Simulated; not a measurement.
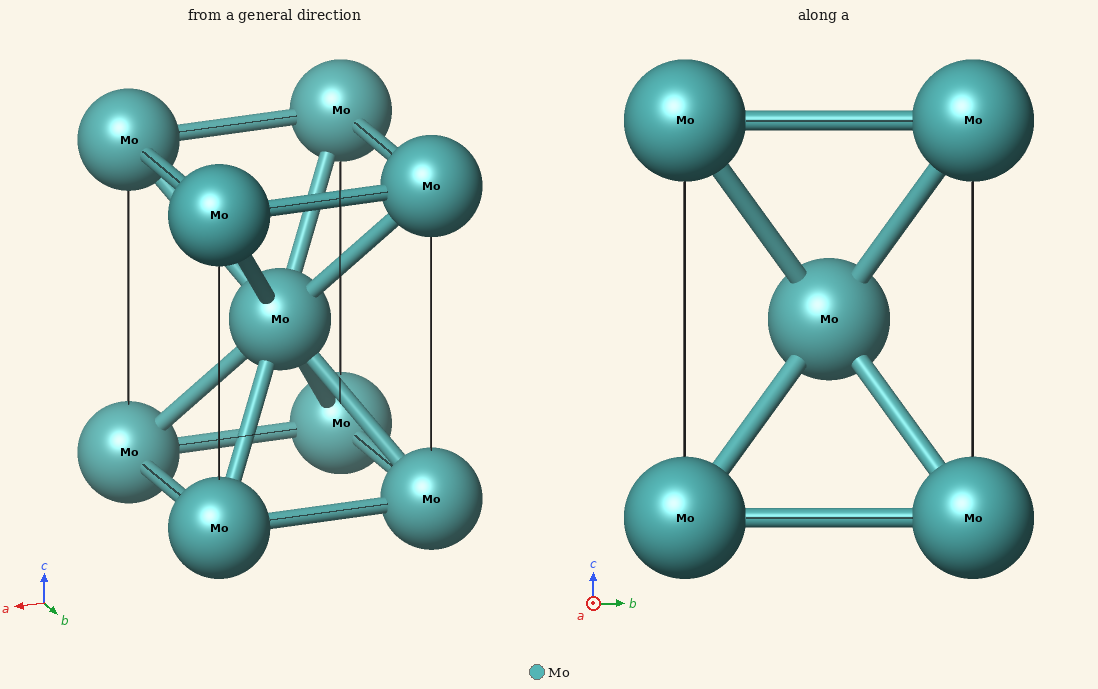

A ball-and-stick rendering, viewed from a general direction and along the a axis. Atoms at the boundary of the conventional unit cell (the box) are drawn once for each face, edge or corner they touch.

The box has a = 2.778 Å, b = 2.921 Å, c = 4.030 Å, α = 90.00°, β = 90.00°, γ = 90.00°.

Contacts drawn as bonds: Mo–Mo up to 3.11 Å (cut-off distances).

Question: How many atoms does the cell contain?

Answer: 2 (molybdenum), counting shared atoms by their share.

Question: What lattice type does the structure have?

Answer: Body-centred orthorhombic.

Question: How do the bonded atoms link up through the crystal?

Answer: The bonds build a three-dimensional framework.

Provenance: a structure as deposited in the Crystallography Open Database. The cell was then strained or its atoms displaced on purpose. It went into a calculation with the program.

At this level of theory the cell isn't at rest (stretched, at -16 GPa), so its distances can differ from those at equilibrium, the more so the softer the solid.

Cost: the LDA single point behind this took 6.5 s (wall time) on one thread (processor not recorded). The program was a development build.
